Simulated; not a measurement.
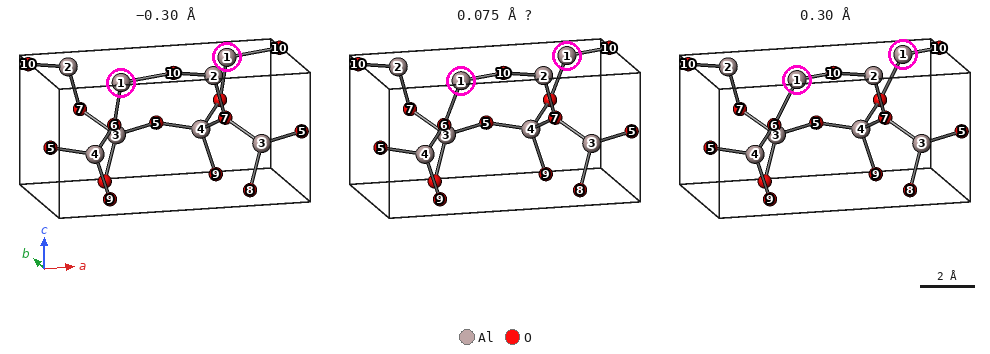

Energy scan for crystalline Al2O3 (Cmc2_1), in which Al1 (one in each cell of 10 atoms) is moved towards the nearest copy of atom 10 (O) at 1.681 Å, all else fixed. Style: ball-and-stick. Shown: the conventional cell (2 times the calculation's cell), slightly off an axis. The ringed atoms are those of the scanned coordinate.  Lengths and directions refer to the drawn axes.

All numbers below come from DFT r2SCAN, scalar-relativistic, plane waves, PAW. Settings: plane-wave cutoff 500 eV; k-point mesh 6 × 6 × 6; occupations gaussian; smearing width 0.05 eV; no spin polarisation. Energies (free energies at the smearing named) are counted from the relaxed crystal.

```
displacement (Å)  E − E(ref) (eV/cell)
          −0.300                  1.12
          −0.225                  0.70
          −0.150                  0.34
           0.000                  0.00
           0.075                     ?
           0.225                  1.33
           0.300                  2.69
```

### Fill in the missing row.

A straight line between the two neighbours gives 0.44 eV/cell. A cubic through the four nearest rows (−0.150, 0.000, 0.225, 0.300) gives, with Lagrange weights, (−0.1000)(0.34) + (0.7500)(0.00) + (0.6000)(1.33) + (−0.2500)(2.69) = 0.09 eV/cell. The calculation gives 0.12 eV/cell, so the cubic is 0.03 eV/cell too low and the straight line 0.32 eV/cell too high, as the curve bends upwards here.

The whole profile:

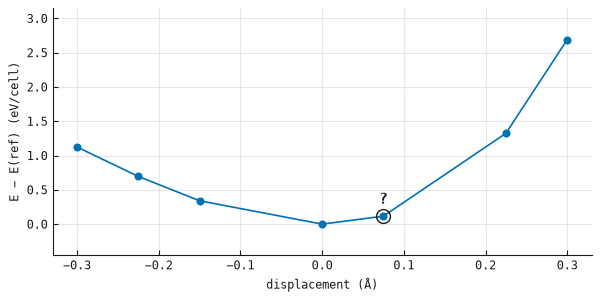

Time and hardware: 7 of the runs behind this (r2SCAN single point; inputs of 10 atoms) took 22 to 56 s of wall time each (median 51 s), on 2 threads of Arm Neoverse V1. Launch command: `dft run input.yaml --threads 2 --pin off --max-ram 5120MiB --backend cpu --events-out ev --progress --plain --runs-dir out`. The hosts were shared, and the program was a development build.
